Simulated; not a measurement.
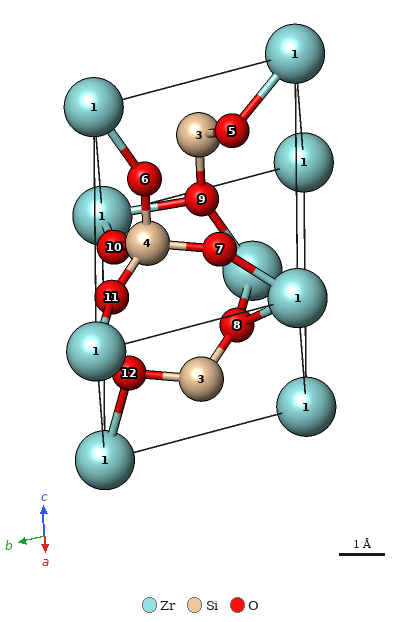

Figure 1. The input geometry (ball-and-stick view of the cell of the calculation, seen at an oblique angle; atoms are numbered from 1 in the order of the input). An atom can appear more than once, as a periodic image.

**Run report: ZrSiO₄, single-point calculation**

The run: single-point calculation of ZrSiO₄ (I4₁/amd, 12 atoms in the cell). Method and program: DFT PBEsol, scalar-relativistic, plane waves, PAW, no spin polarisation.

The structure derives from a Materials Project entry. Figures and captions count atoms from 1; the log counts them from 0 in places.

### Input
```yaml
crystal:
  lattice:
    - [-3.3099207021, 3.3099207021, 2.9976661022]
    - [3.3099207021, -3.3099207021, 2.9976661022]
    - [3.3099207021, 3.3099207021, -2.9976661022]
  atoms:
    - { symbol: Zr, position: [0.0, 0.0, 0.0] }
    - { symbol: Zr, position: [0.75, 0.25, 0.5] }
    - { symbol: Si, position: [0.5, 0.5, 0.0] }
    - { symbol: Si, position: [0.25, 0.75, 0.5] }
    - { symbol: O, position: [0.13667733, 0.32070008, 0.81597725] }
    - { symbol: O, position: [0.07070008, 0.75472283, 0.68402275] }
    - { symbol: O, position: [0.07070008, 0.38667733, 0.31597725] }
    - { symbol: O, position: [0.50472283, 0.32070008, 0.18402275] }
    - { symbol: O, position: [0.67929992, 0.49527717, 0.81597725] }
    - { symbol: O, position: [0.61332267, 0.92929992, 0.68402275] }
    - { symbol: O, position: [0.24527717, 0.92929992, 0.31597725] }
    - { symbol: O, position: [0.67929992, 0.86332267, 0.18402275] }
basis:
  ecutwfc: 420
kpoints:
  mp_grid: { grid: [4, 4, 4] }
hamiltonian:
  xc: pbesol
scf:
  occupations: { method: gaussian, width: 0.1 }
output:
  forces: true
  stress: true
  eigenvalues: true
```

Launch command:
```bash
dft run input.yaml --threads 8 --pin off --max-ram 16384MiB --backend cpu --events-out ev --progress --plain --runs-dir out
```

### Log
```
Engine: dft, aarch64-unknown-linux-gnu
Pseudopotentials: kind: paw
Pseudopotential: Zr, paw, valence charge 12, recommended cutoff 420 eV (normal), Zr.paw
Pseudopotential: Si, paw, valence charge 4, recommended cutoff 420 eV (normal), Si.paw
Pseudopotential: O, paw, valence charge 6, recommended cutoff 420 eV (normal), O.paw
Functional definition: PBEsol
  exchange = pbesol_x
  correlation = pbesol_c
Crystal: 12 atoms, lattice volume = 131.365 Å³
Basis set: ecut = 420 eV, 2547 PW (Γ), exchange–correlation on 80×80×80 points (8 copies of the dense FFT grid, shifted against one another)
Bands: 52, of which v1, the nominal top of the filled ones, is band 40 counted from 1 (39 counted from 0)
Symmetry: 16 space group operations
Space group: I41/amd (ITA 141), of the structure as read, at distance tolerance 5.1e-5 Å
k-points: 13 of 64
Non-local potential: Zr, projectors of the file, l = 0: 3, l = 1: 2, l = 2: 2, l = 3: 2
Non-local potential: Si, projectors of the file, l = 0: 2, l = 1: 2, l = 2: 2
Non-local potential: O, projectors of the file, l = 0: 2, l = 1: 2, l = 2: 1
PAW form: soft (Blöchl's): semilocal exchange-correlation on the pseudo side does not see the compensation charge
PAW frozen core: Zr, regenerated for the run's functional, and the local potential with it (the file was generated under x = pbe(κ = 0.804, μ = 0.2195149727645171), c = pbe(β = 0.06672455060314922))
PAW frozen core: Si, regenerated for the run's functional, and the local potential with it (the file was generated under x = pbe(κ = 0.804, μ = 0.2195149727645171), c = pbe(β = 0.06672455060314922))
PAW frozen core: O, regenerated for the run's functional, and the local potential with it (the file was generated under x = pbe(κ = 0.804, μ = 0.2195149727645171), c = pbe(β = 0.06672455060314922))
PAW one-centre angular grid: Zr, 590 points (default); XC on 64 Gauss nodes
PAW one-centre angular grid: Si, 110 points (default); XC on 64 Gauss nodes
PAW one-centre angular grid: O, 110 points (default); XC on 64 Gauss nodes
Initial density: superposition of atomic densities (neutral atoms: chi_scale 0, normalization atom), corrected by the library's trained network
Initial wavefunctions: pseudopotential atomic-orbital guess
Functional: x = pbesol(κ = 0.804, μ = 0.12345679012345678), c = pbesol(β = 0.046)
SCF iter   1: F=—  HF=-14005.280517 eV  |F-HF|=—  |Δ(HF+E_count)|=         —  Δρ=1.65e-2  dr2=2.91e-1  ethr=1.77e-3  ⟨swp⟩=7.0  Hψ=2870  notcnv=0
preconditioner: auto → Resta (q_TF=auto, 2.512 Å⁻¹)  ε∞=4.1  [insulator: Δε(μ)=4.438 eV  Ē_g=16.105 eV  σ=0.100 eV  W_gap=1.00  n_scr=42 (ndim 8)  ℏωp=28.2 eV  f_vac=0.006  D(μ)=0.00/eV (n_scr^D=0)  ε∞_Penn≈4.1]
SCF iter   2: F=—  HF=-14005.204129 eV  |F-HF|=—  |Δ(HF+E_count)|=   7.64e-2  Δρ=3.08e-3  dr2=6.30e-3  ethr=3.64e-4  ⟨swp⟩=2.0  Hψ=1185  notcnv=0  defer=68
SCF iter   3: F=—  HF=-14005.203796 eV  |F-HF|=—  |Δ(HF+E_count)|=   3.33e-4  Δρ=1.42e-3  dr2=1.39e-3  ethr=7.88e-6  ⟨swp⟩=2.1  Hψ=939  notcnv=0  defer=29
automatic band count: iteration 3 solves 49 bands in place of 52: the levels show a gap, and the empty bands left out lie too high to hold charge; the band table lists the bands solved (type scf.n_extra_bands for more)
SCF iter   4: F=—  HF=-14005.204132 eV  |F-HF|=—  |Δ(HF+E_count)|=   3.37e-4  Δρ=1.83e-4  dr2=4.33e-5  ethr=1.73e-6  ⟨swp⟩=2.8  Hψ=1109  notcnv=0  defer=29
SCF iter   5: F=—  HF=-14005.204185 eV  |F-HF|=—  |Δ(HF+E_count)|=   5.25e-5  Δρ=3.79e-5  dr2=3.01e-6  ethr=5.41e-8  ⟨swp⟩=2.0  Hψ=919  notcnv=0  defer=29
SCF iter   6: F=—  HF=-14005.204185 eV  |F-HF|=—  |Δ(HF+E_count)|=   1.06e-7  Δρ=1.29e-5  dr2=2.67e-7  ethr=3.76e-9  ⟨swp⟩=2.3  Hψ=1030  notcnv=0  defer=29
SCF iter   7: F=-14005.204185 eV  HF=-14005.204185 eV  |F-HF|=3.55e-9  |Δ(HF+E_count)|=   2.11e-7  Δρ=1.98e-6  dr2=5.14e-9  ethr=1.25e-10  ⟨swp⟩=8.4  Hψ=2520  notcnv=0
SCF 1 converged in 7 iterations: F = -14005.204185 eV  dr2 = 5.14e-9
  greatest PAW one-centre occupation: 0.996 electrons in one spin orbital (limit 2), on the Zr atom at site 1 (counted from 0), in its partial waves of l = 0
SCF converged after 7 iterations
Free energy (F): -14005.204185 eV
Harris-Foulkes:  -14005.204185 eV  (|F-HF|=3.55e-9)
Internal energy: -14005.204185 eV  (E = F + TS)
E sigma→0 (E₀):  -14005.204185 eV
Fermi energy:    10.233383 eV
--- Per-component energies (eV) ---
  E_band       = -278.329485
  E_kinetic    = 2172.513149
  E_local      = -4298.416234  (includes V_loc(G=0)·N_el)
  E_nonlocal   = 589.617928
  E_hartree    = 1472.461993
  E_xc         = -1020.889055
  E_vxc        = -1232.485273  (∫ρ·V_xc dr)
  E_paw        = -8018.034899  (= ΣΔE_a)
  E_vpaw       = -454.503318  (= ΣTr[D̂ρ^β])
  E_aug_tail   = 0.019951  (compensation charges beyond the density's cutoff)
  E_ewald      = -4903.153884
  E_core_change = 0.676865  (= ΣΔE_core)
  E_smearing   = -0.000000  (= −TS)
  E_closure    = -0.000000  (closes the sum)
  Σ components = -14005.204185   (vs F -14005.204185, Δ=0.00e0)
--- Forces (eV/Å), atoms counted from 1 ---
  atom   1  Zr     0.00000000     0.00000000     0.00000000
  atom   2  Zr     0.00000000     0.00000000     0.00000000
  atom   3  Si    -0.00000000     0.00000000     0.00000000
  atom   4  Si    -0.00000000    -0.00000000     0.00000000
  atom   5  O      0.00000000    -0.26478781    -0.28887735
  atom   6  O      0.26478781     0.00000000    -0.28887735
  atom   7  O     -0.26478781    -0.00000000    -0.28887735
  atom   8  O      0.00000000     0.26478781    -0.28887735
  atom   9  O     -0.26478781     0.00000000     0.28887735
  atom  10  O      0.00000000     0.26478781     0.28887735
  atom  11  O      0.00000000    -0.26478781     0.28887735
  atom  12  O      0.26478781    -0.00000000     0.28887735
  max |Σ_I F_I| component: 5.81e-17 eV/Å
--- Stress (GPa, compression-positive) ---
       -0.357809       0.000000      -0.000000
        0.000000      -0.357809       0.000000
        0.000000       0.000000      -0.850644
  P = ⅓ Tr σ = -0.5221 GPa (-5.221 kbar)
--- Band table (eV; the first three rows and the last of 13) ---
  k-point 0: bands = ["-39.5868", "-39.5584", "-17.9053", "-17.9053", "-17.7788", "-17.7334", "-17.6207", "-17.6207", "-11.0316", "-10.1424", "-9.2387", "-9.0500", "-8.6826", "-8.6826", "-8.4979", "-8.4979", "0.4879", "2.0660", "2.1443", "2.6292", "2.6292", "3.3168", "3.7942", "3.8169", "4.7637", "4.8150", "4.8150", "4.9434", "5.4682", "5.4682", "6.3146", "6.3146", "7.0538", "7.0538", "7.0970", "7.2335", "7.3425", "7.3468", "7.3468", "7.9034", "12.7935", "13.1507", "13.2404", "13.2404", "14.0362", "14.2567", "14.2775", "14.5112", "14.5112"]
  k-point 1: bands = ["-39.5827", "-39.5626", "-17.9183", "-17.8693", "-17.8016", "-17.7171", "-17.6690", "-17.6003", "-10.8145", "-10.1533", "-9.1337", "-9.0089", "-8.7995", "-8.7501", "-8.7039", "-8.6093", "0.9381", "2.3166", "2.5203", "2.6012", "2.6545", "3.7781", "3.9026", "4.1043", "4.1212", "4.1936", "4.8839", "5.0769", "5.2991", "5.5709", "6.1673", "6.4873", "6.7407", "6.8533", "6.9102", "7.0290", "7.0338", "7.1588", "7.3113", "7.6560", "12.6661", "12.8258", "13.2352", "13.2517", "14.0888", "14.1278", "14.5410", "14.8042", "14.9756"]
  k-point 2: bands = ["-39.5726", "-39.5726", "-17.8882", "-17.8882", "-17.7752", "-17.7752", "-17.6301", "-17.6301", "-10.3671", "-10.3671", "-8.9250", "-8.9250", "-8.9013", "-8.9013", "-8.8658", "-8.8658", "1.9051", "1.9051", "3.0444", "3.0444", "3.1816", "3.1816", "3.5213", "3.5213", "4.4750", "4.4750", "5.0859", "5.0859", "5.3796", "5.3796", "5.9190", "5.9190", "6.5874", "6.5874", "6.9035", "6.9035", "6.9602", "6.9602", "7.2897", "7.2897", "12.5865", "12.5865", "13.5749", "13.5749", "13.5884", "13.5884", "14.9453", "14.9453", "16.3753"]
  k-point 12: bands = ["-39.5726", "-39.5726", "-17.9271", "-17.9271", "-17.7591", "-17.7591", "-17.6032", "-17.6032", "-10.5516", "-10.5516", "-9.1994", "-9.1994", "-8.6033", "-8.6033", "-8.5880", "-8.5880", "1.0709", "1.0709", "2.9219", "2.9219", "3.1170", "3.1170", "4.2550", "4.2550", "4.8110", "4.8110", "5.0184", "5.0184", "6.0076", "6.0076", "6.0876", "6.0876", "6.3470", "6.3470", "6.5375", "6.5375", "6.7813", "6.7813", "7.1227", "7.1227", "13.3140", "13.3140", "13.6790", "13.6790", "13.7329", "13.7329", "14.4968", "14.4968", "15.3566"]
```

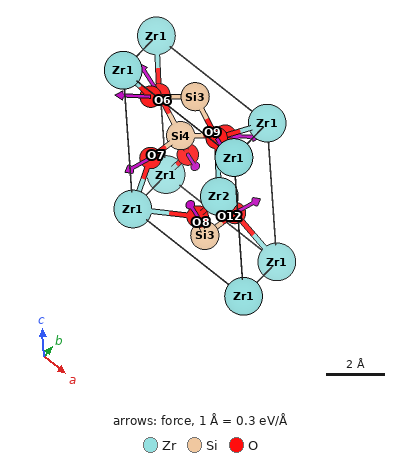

Figure 2. Forces on the atoms as pink arrows (ball-and-stick view of the cell of the calculation, seen slightly off an axis; atoms are numbered from 1 in the order of the input). The largest act on all 8 O atoms (0.39 eV/Å). The geometry is not a stationary point of this energy.

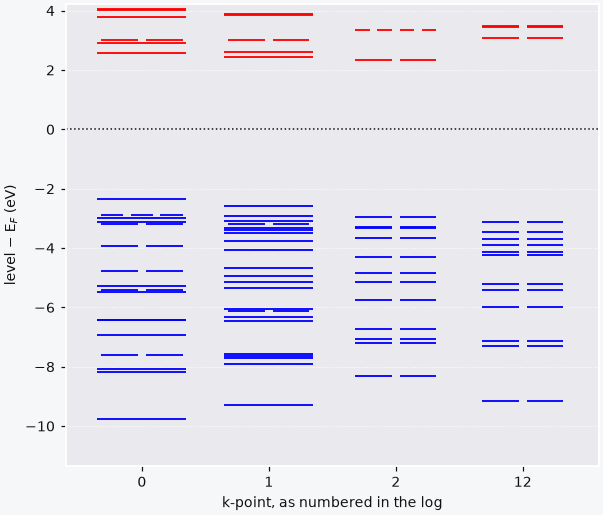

Figure 3. Kohn–Sham levels near the Fermi level (dotted) at the few k-points that the log prints; levels within 0.02 eV of each other stand side by side. Among these points the highest filled and lowest empty levels are 4.68 eV apart; the gap on the full mesh, 4.66 eV, has an edge at a point that isn't printed.

### Summary

- outcome: converged
- space group (tolerance 0.01 Å): I4₁/amd (141)
- electrons treated: 80
- free energy: −14005.2042 eV
- Fermi energy: 10.233 eV
- gap on the k-point mesh: 4.66 eV
- pressure: −0.52 GPa
- largest force (length of the vector): 0.392 eV/Å
- hardware: 8 threads of Arm Neoverse V2, 24 GiB of memory available, shared host
- wall time: 0.99 s (CPU time 6.1 s)
- peak memory: 0.64 GiB
